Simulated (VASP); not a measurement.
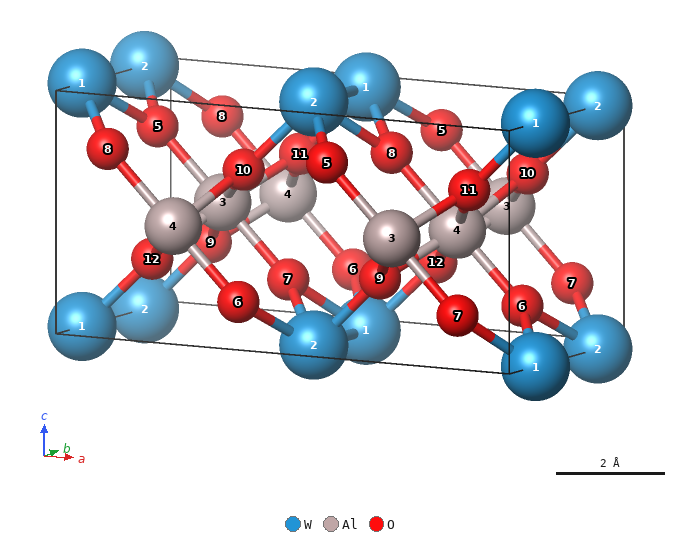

**Figure 1.** The input geometry (ball-and-stick view of the cell 2 times as large as that of the calculation, set on its symmetry axes, seen slightly off an axis; atoms are numbered from 1 in the order of the input).

Run report: AlWO4, charges calculation (part 1 of 2)

AlWO4 (12 atoms in the cell), computed with Kohn-Sham DFT of a periodic cell, PBEsol with D3, VASP PAW PBE potentials, soft, no spin polarisation (VASP 6.6.1).

The structure derives from an entry of the Crystallography Open Database.

INCAR
```
SYSTEM = AlWO4
  ALGO = Normal
  EDIFF = 1E-6
  ENCUT = 250
  GGA = PS
  ISIF = 2
  ISMEAR = 1
  IVDW = 11
  LASPH = .TRUE.
  LCHARG = .TRUE.
  LELF = .TRUE.
  LORBIT = 11
  LREAL = .FALSE.
  LVHAR = .TRUE.
  LWAVE = .FALSE.
  NELM = 80
  PREC = Accurate
  SIGMA = 0.1
```

KPOINTS
```
k-points
0
G
  6 6 6
  0 0 0
```

POSCAR
```
AlWO4
1.0
    4.5345000000     -2.8525000000      0.0000000000
    4.5345000000      2.8525000000      0.0000000000
   -0.1814465516      0.0000000000      4.5373734857
W Al O
2 2 8
Direct
    0.7716000000      0.2284000000      0.0000000000
    0.2284000000      0.7716000000      0.0000000000
    0.7410000000      0.7410000000      0.5142000000
    0.2590000000      0.2590000000      0.4858000000
    0.5977000000      0.5977000000      0.8025000000
    0.4023000000      0.4023000000      0.1975000000
    0.8859000000      0.8859000000      0.2209000000
    0.1141000000      0.1141000000      0.7791000000
    0.3953000000      0.9055000000      0.3012000000
    0.0945000000      0.6047000000      0.6988000000
    0.6047000000      0.0945000000      0.6988000000
    0.9055000000      0.3953000000      0.3012000000
```

Run as:
```bash
cat potpaw_PBE.64/W_sv/POTCAR potpaw_PBE.64/Al/POTCAR potpaw_PBE.64/O_s/POTCAR > POTCAR
mpirun -np 1 vasp_std > vasp.out
```

OSZICAR
```
N       E                     dE             d eps       ncg     rms          rms(c)
DAV:   1     0.537188464262E+03    0.53719E+03   -0.31386E+04  7208   0.106E+03
DAV:   2    -0.971700373066E+02   -0.63436E+03   -0.62222E+03  7576   0.383E+02
DAV:   3    -0.124731923191E+03   -0.27562E+02   -0.27374E+02  7869   0.851E+01
DAV:   4    -0.124986423876E+03   -0.25450E+00   -0.25434E+00  7760   0.889E+00
DAV:   5    -0.124989281836E+03   -0.28580E-02   -0.28575E-02  7815   0.905E-01    0.722E+01
DAV:   6    -0.108407765765E+03    0.16582E+02   -0.76388E+01  7599   0.547E+01    0.642E+01
DAV:   7    -0.108216939831E+03    0.19083E+00   -0.51749E+00  7643   0.121E+01    0.408E+01
DAV:   8    -0.108126373331E+03    0.90566E-01   -0.63174E-01  7776   0.653E+00    0.391E+00
DAV:   9    -0.108052612806E+03    0.73761E-01   -0.21531E-01  7562   0.409E+00    0.830E-01
DAV:  10    -0.108052524915E+03    0.87891E-04   -0.24454E-02  8320   0.794E-01    0.617E-01
DAV:  11    -0.108052454390E+03    0.70525E-04   -0.15292E-03  7802   0.292E-01    0.345E-01
DAV:  12    -0.108052396216E+03    0.58175E-04   -0.87567E-04  7758   0.200E-01    0.819E-02
DAV:  13    -0.108052405678E+03   -0.94629E-05   -0.97520E-05  7819   0.582E-02    0.253E-02
DAV:  14    -0.108052406593E+03   -0.91455E-06   -0.11277E-05  7718   0.282E-02    0.126E-02
DAV:  15    -0.108052407877E+03   -0.12839E-05   -0.17001E-06  5221   0.728E-03    0.464E-03
DAV:  16    -0.108052407857E+03    0.19560E-07   -0.20769E-07  4252   0.314E-03
   1 F= -.10974150E+03 E0= -.10974350E+03  d E =0.600403E-02
```

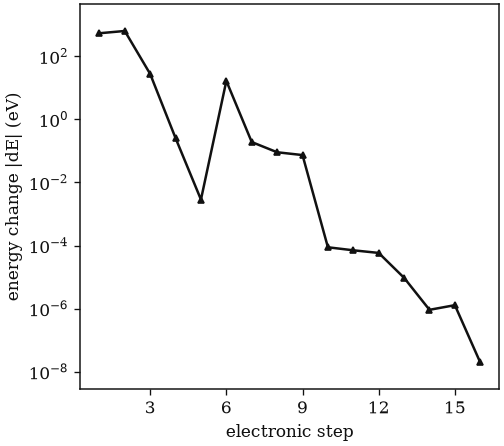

**Figure 2.** Convergence of the self-consistent field: energy change |dE| against the electronic step. It takes 16 electronic steps. The density is held fixed in the first few steps, and dE rises again when its update begins.

Parts of OUTCAR
```
SYSTEM = AlWO4
   EDIFF = 1E-6
   ENCUT = 250
   GGA = PS
   ISIF = 2
   ISMEAR = 1
   IVDW = 11
   LASPH = .TRUE.
   LORBIT = 11
   LREAL = .FALSE.
   NELM = 80
   PREC = Accurate
 IVDW          = 11
 VDW_S6        =  1.00000000  s6, scaling of the dipole-dipole dispersion
 VDW_S8        =  0.61199999  s8, scaling of the dipole-quadrupole dispersion
 VDW_RADIUS    = 50.20216178  two-body interaction cutoff (in Angstroms)
 VDW_CNRADIUS  = 21.16708996  CN, coordination number cutoff (in Angstroms)

 ion  position               nearest neighbor table
   1  0.772  0.228  0.000-  11 1.89  12 1.89   7 1.96   8 1.96   5 2.01   6 2.01   2 2.61   2 3.10
                             4 3.42   3 3.42
   2  0.228  0.772  0.000-   9 1.89  10 1.89   7 1.96   8 1.96   5 2.01   6 2.01   1 2.61   1 3.10
                             3 3.42   4 3.42
   3  0.741  0.741  0.514-   5 1.88  10 1.89  11 1.89   7 1.91   9 1.91  12 1.91   4 2.86   4 2.86
                             1 3.42   2 3.42
   4  0.259  0.259  0.486-   6 1.88   9 1.89  12 1.89   8 1.91  11 1.91  10 1.91   3 2.86   3 2.86
                             1 3.42   2 3.42
   5  0.598  0.598  0.803-   3 1.88   2 2.01   1 2.01
   6  0.402  0.402  0.197-   4 1.88   2 2.01   1 2.01
   7  0.886  0.886  0.221-   3 1.91   2 1.96   1 1.96
   8  0.114  0.114  0.779-   4 1.91   2 1.96   1 1.96
   9  0.395  0.906  0.301-   4 1.89   2 1.89   3 1.91
  10  0.094  0.605  0.699-   3 1.89   2 1.89   4 1.91
  11  0.605  0.094  0.699-   3 1.89   1 1.89   4 1.91
  12  0.906  0.395  0.301-   4 1.89   1 1.89   3 1.91

  LATTYP: Found a base centered monoclinic cell.
 ALAT       =     9.0690000000
 B/A-ratio  =     0.6290660492
 C/A-ratio  =     0.5007167273
 COS(beta)  =    -0.0399573996

  Lattice vectors:

 A1 = (   4.5345000000,  -2.8525000000,   0.0000000000)
 A2 = (   4.5345000000,   2.8525000000,   0.0000000000)
 A3 = (  -0.1814465516,   0.0000000000,   4.5373734857)

Analysis of symmetry for initial positions (statically):
=====================================================================
 Subroutine PRICEL returns:
 Original cell was already a primitive cell.

 Routine SETGRP: Setting up the symmetry group for a
 base centered monoclinic supercell.

 Subroutine GETGRP returns: Found  4 space group operations
 (whereof  4 operations were pure point group operations)
 out of a pool of  4 trial point group operations.

The static configuration has the point symmetry C_2h.

Analysis of symmetry for dynamics (positions and initial velocities):
=====================================================================
 Subroutine PRICEL returns:
 Original cell was already a primitive cell.

 Routine SETGRP: Setting up the symmetry group for a
 base centered monoclinic supercell.

 Subroutine GETGRP returns: Found  4 space group operations
 (whereof  4 operations were pure point group operations)
 out of a pool of  4 trial point group operations.

The dynamic configuration has the point symmetry C_2h.

 Subroutine INISYM returns: Found  4 space group operations
 (whereof  4 operations are pure point group operations),
 and found     1 'primitive' translations

----------------------------------------------------------------------------------------

                                     Primitive cell

  volume of cell :     117.3788

  direct lattice vectors                    reciprocal lattice vectors
     4.534500000 -2.852500000  0.000000000     0.110265740 -0.175284838  0.004409454
     4.534500000  2.852500000  0.000000000     0.110265740  0.175284838  0.004409454
    -0.181446552  0.000000000  4.537373486     0.000000000  0.000000000  0.220391820

  length of vectors
     5.357093102  5.357093102  4.541000000     0.207129793  0.207129793  0.220391820

  position of ions in fractional coordinates (direct lattice)
     0.771600000  0.228400000  0.000000000
     0.228400000  0.771600000  0.000000000
     0.741000000  0.741000000  0.514200000
     0.259000000  0.259000000  0.485800000
     0.597700000  0.597700000  0.802500000
     0.402300000  0.402300000  0.197500000
     0.885900000  0.885900000  0.220900000
     0.114100000  0.114100000  0.779100000
     0.395300000  0.905500000  0.301200000
     0.094500000  0.604700000  0.698800000
     0.604700000  0.094500000  0.698800000
     0.905500000  0.395300000  0.301200000

  ion indices of the primitive-cell ions
   primitive index   ion index
                 1           1
                 2           2
                 3           3
                 4           4
                 5           5
                 6           6
                 7           7
                 8           8
                 9           9
                10          10
                11          11
                12          12

----------------------------------------------------------------------------------------

 KPOINTS: k-points

Automatic generation of k-mesh.
 Grid dimensions read from file:
 generate k-points for:    6    6    6

 Generating k-lattice:

  Cartesian coordinates                     Fractional coordinates (reciprocal lattice)
     0.018377623 -0.029214140  0.000734909     0.166666667  0.000000000  0.000000000
     0.018377623  0.029214140  0.000734909     0.000000000  0.166666667  0.000000000
     0.000000000  0.000000000  0.036731970     0.000000000  0.000000000  0.166666667

  Length of vectors
     0.034521632  0.034521632  0.036731970

  Shift w.r.t. Gamma in fractional coordinates (k-lattice)
     0.000000000  0.000000000  0.000000000

 Subroutine IBZKPT returns following result:
 ===========================================

 Found     68 irreducible k-points:

 Following reciprocal coordinates:
            Coordinates               Weight
  0.000000  0.000000  0.000000      1.000000
  0.166667  0.000000 -0.000000      4.000000
  0.333333  0.000000 -0.000000      4.000000
  0.500000  0.000000 -0.000000      2.000000
  0.166667  0.166667 -0.000000      2.000000
  0.333333  0.166667 -0.000000      4.000000
  0.500000  0.166667 -0.000000      4.000000
 -0.333333  0.166667  0.000000      4.000000
 -0.166667  0.166667  0.000000      2.000000
  0.333333  0.333333 -0.000000      2.000000
  0.500000  0.333333 -0.000000      4.000000
 -0.333333  0.333333  0.000000      2.000000
  0.500000  0.500000 -0.000000      1.000000
  0.000000  0.000000  0.166667      2.000000
  0.166667  0.000000  0.166667      4.000000
  0.333333  0.000000  0.166667      4.000000
  0.500000  0.000000  0.166667      4.000000
 -0.333333  0.000000  0.166667      4.000000
 -0.166667  0.000000  0.166667      4.000000
  0.166667  0.166667  0.166667      2.000000
  0.333333  0.166667  0.166667      4.000000
  0.500000  0.166667  0.166667      4.000000
 -0.333333  0.166667  0.166667      4.000000
 -0.166667  0.166667  0.166667      4.000000
 [... further k-points ...]
   k-points           NKPTS =     68   k-points in BZ     NKDIM =     68   number of bands    NBANDS=     49
   number of dos      NEDOS =    301   number of ions     NIONS =     12
   total plane-waves  NPLWV =  18816
   dimension x,y,z NGX =    28 NGY =   28 NGZ =   24
   dimension x,y,z NGXF=    56 NGYF=   56 NGZF=   48
   ions per type =               2   2   8
   NGX,Y,Z   is equivalent  to a cutoff of   8.69,  8.69,  8.79 a.u.
   NGXF,Y,Z  is equivalent  to a cutoff of  17.38, 17.38, 17.57 a.u.
 SYSTEM =  AlWO4
   PREC   = accura    normal or accurate (medium, high low for compatibility)
   ISTART =      0    job   : 0-new  1-cont  2-samecut
   ICHARG =      2    charge: 1-file 2-atom 10-const
   ISPIN  =      1    spin polarized calculation?
   LNONCOLLINEAR =      F non collinear calculations
   LSORBIT =      F    spin-orbit coupling
   LASPH  =      T    aspherical Exc in radial PAW
   ENCUT  =  250.0 eV  18.37 Ry    4.29 a.u.   6.91  6.91  5.85*2*pi/ulx,y,z
   NELM   =     80;   NELMIN=  2; NELMDL= -5     # of ELM steps
   EDIFF  = 0.1E-05   stopping-criterion for ELM
   LREAL  =      F    real-space projection
   EDIFFG = 0.1E-04   stopping-criterion for IOM
   NSW    =      0    number of steps for IOM
   IBRION =     -1    ionic relax: 0-MD 1-quasi-New 2-CG
   NFREE  =      0    steps in history (QN), initial steepest desc. (CG)
   ISIF   =      2    stress and relaxation
   ISYM   =      2    0-nonsym 1-usesym 2-fastsym
   POTIM  = 0.5000    time-step for ionic-motion
   TEBEG  =    0.0;   TEEND  =   0.0 temperature during run
   PSTRESS=    0.0 pullay stress
   NELECT =      82.0000    total number of electrons
   NUPDOWN=      -1.0000    fix difference up-down
   EMIN   =  10.00;   EMAX   =-10.00  energy-range for DOS
   EFERMI =   0.00;   METHOD = LEGACY
   ISMEAR =     1;   SIGMA  =   0.10  broadening in eV -4-tet -1-fermi 0-gaus
   EFERMI_NEDOS =   21; number of points for ismear=-14 and -15
   IALGO  =     38    algorithm
   IMIX   =      4    mixing-type and parameters
     AMIX     =   0.40;   BMIX     =  1.00
     AMIX_MAG =   1.60;   BMIX_MAG =  1.00
  volume/ion in A,a.u.               =       9.78        66.01
  Fermi-wavevector in a.u.,A,eV,Ry     =   1.452612  2.745038 28.709398  2.110081
  Thomas-Fermi vector in A             =   2.569974
   LORBIT       =     11    0 simple, 1 ext, 2 COOP (PROOUT), +10 PAW based schemes
   GGA     = PS    functional components
   LHFCALC =     F    Hartree Fock is set to
   AEXX    =    0.0000 exact exchange contribution
   IVDW    =    11    specifies the selected vdW correction
   LEPSILON=     F    determine dielectric tensor
   LRPA    =     F    only Hartree local field effects (RPA)
 non-spin polarized calculation
 Methfessel and Paxton  Order N= 1 SIGMA  =   0.10
  energy-cutoff  :      250.00
  volume of cell :      117.38
 maximum number of plane-waves:      1065
   NGX = 13   NGY = 13   NGZ = 11

 number of electron      81.9999787 magnetization

 Free energy of the ion-electron system (eV)
  ---------------------------------------------------
  ext. energy  EPLUGINS =         0.00000000
  ---------------------------------------------------
  free energy    TOTEN  =      -108.05240786 eV

  energy without entropy =     -108.05841189  energy(sigma->0) =     -108.05440920

 E-fermi :   6.9899     XC(G=0): -12.0292     alpha+bet :-14.6021

 val. band max:        6.9389247151   @ k =  -0.1667   0.5000   0.1667
 cond. band min:       8.0478503672   @ k =  -0.1667   0.1667   0.5000
 fundamental gap:      1.1089256521
 Fermi energy:         6.9899230191
```

Timing: the VASP run behind this (12 atoms in its input) needed 2.8 min on one MPI rank of AMD EPYC 7R43 (Zen 3). The host was shared with other jobs, which can slow a run.
